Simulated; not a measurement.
Start from this file.

```
CELL_PARAMETERS angstrom
4.96845 0.00000 0.00000
0.00000 4.96845 0.00000
0.00000 0.00000 2.84572
ATOMIC_POSITIONS crystal
Ta 0.00000 0.00000 0.00000
Ta 0.50000 0.50000 0.50000
O 0.71557 0.28443 0.00000
O 0.28443 0.71557 0.00000
O 0.21557 0.21557 0.50000
O 0.78443 0.78443 0.50000
```

Q: Work out the structure from the coordinates.

A: It has the composition TaO$_{2}$. The structure has P4_2/mnm (No. 136) symmetry and a primitive tetragonal lattice. It belongs to the family called rutile. In the cell are 2 Ta, 4 O, which makes 2 formula units. Ta bonds to six O and two Ta (2.00 to 2.08 Å to O, 2.85 Å to Ta). The O atoms are each bonded to three Ta at 2.00 to 2.08 Å. The bonds build a three-dimensional framework.

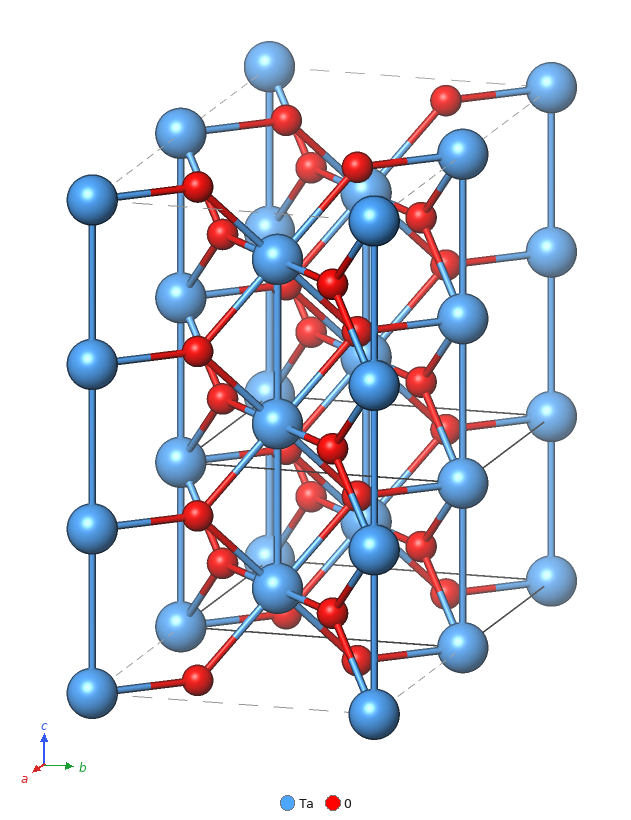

A ball-and-stick rendering, viewed slightly off an axis. The structure is repeated 2×1×3 times; solid lines mark one conventional unit cell.

Its origin is a structure listed in the Materials Project. Earlier steps of the study, as a rule a relaxation of our own, may have changed the cell and positions, so they can lie some per cent off the listed ones. A calculation with the program used it as input.

The r2SCAN single point behind this (12 atoms in its input) took 2.1 min of wall time on 2 threads of Intel Xeon at 2.5 GHz (Skylake/Cascade Lake), with a peak memory of 1.5 GiB. Launch command: `dft run input.yaml --threads 2 --pin off --max-ram 5120MiB --backend cpu --events-out ev --progress --plain --runs-dir out`. The host was shared with other jobs. The program was a development build.
